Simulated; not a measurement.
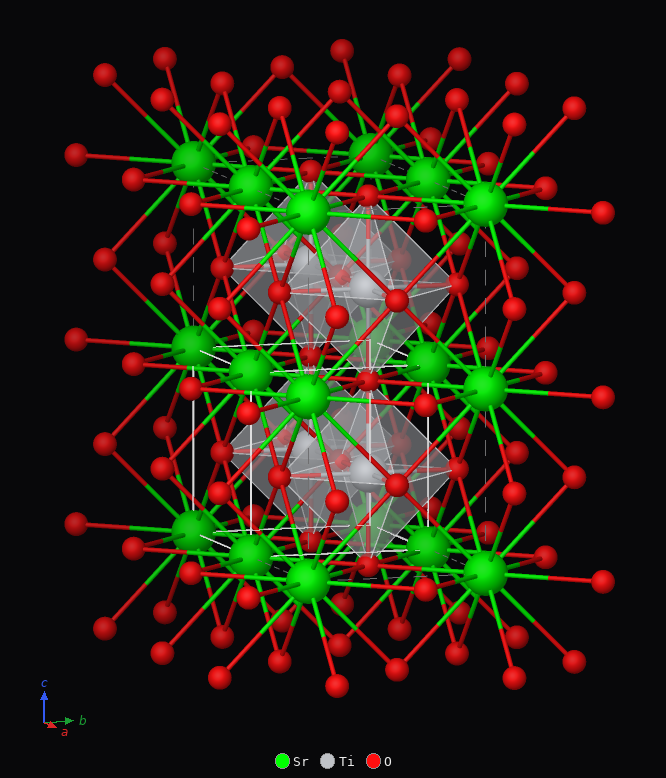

A polyhedral rendering, viewed slightly off an axis. A 2×1×2 array of cells is drawn; the conventional unit cell has the solid edges. Some atoms of the next cells are drawn as well. Cell: a = 3.936 Å, b = 3.936 Å, c = 3.936 Å, α = 90.00°, β = 90.00°, γ = 90.00°.

State composition, symmetry and coordination.

- The compound is SrTiO₃.
- Space group: Pm-3m (No. 221). Lattice: primitive cubic.
- It belongs to the family called cubic perovskite.
- Content of the cell: 1 Sr, 1 Ti, 3 O (Z = 1).
- The polyhedra are TiO6 octahedra; they share corners.
- Sr is coordinated by twelve O in a cuboctahedral arrangement at about 2.8 Å. The coordination shell of Ti holds six O in an octahedral arrangement at about 2.0 Å. O bonds to four Sr and two Ti in a distorted octahedral arrangement (about 2.8 Å to Sr, 2.0 Å to Ti).
- The bonds build a three-dimensional framework.

The initial geometry was a structure as deposited in the Crystallography Open Database. Earlier steps of the study may have refined or changed the cell and positions. The program was used for an electronic-structure calculation on it.

The PBE single point behind this (10 atoms in its input) took 4.7 s of wall time on one thread of Intel Xeon at 2.7 GHz, with a peak memory of 0.41 GiB. Launch command: `dft run input.yaml --threads 1 --pin off --max-ram 2560MiB --backend cpu --events-out ev --progress --plain --runs-dir out`. The host was shared with other jobs. The program was a development build.
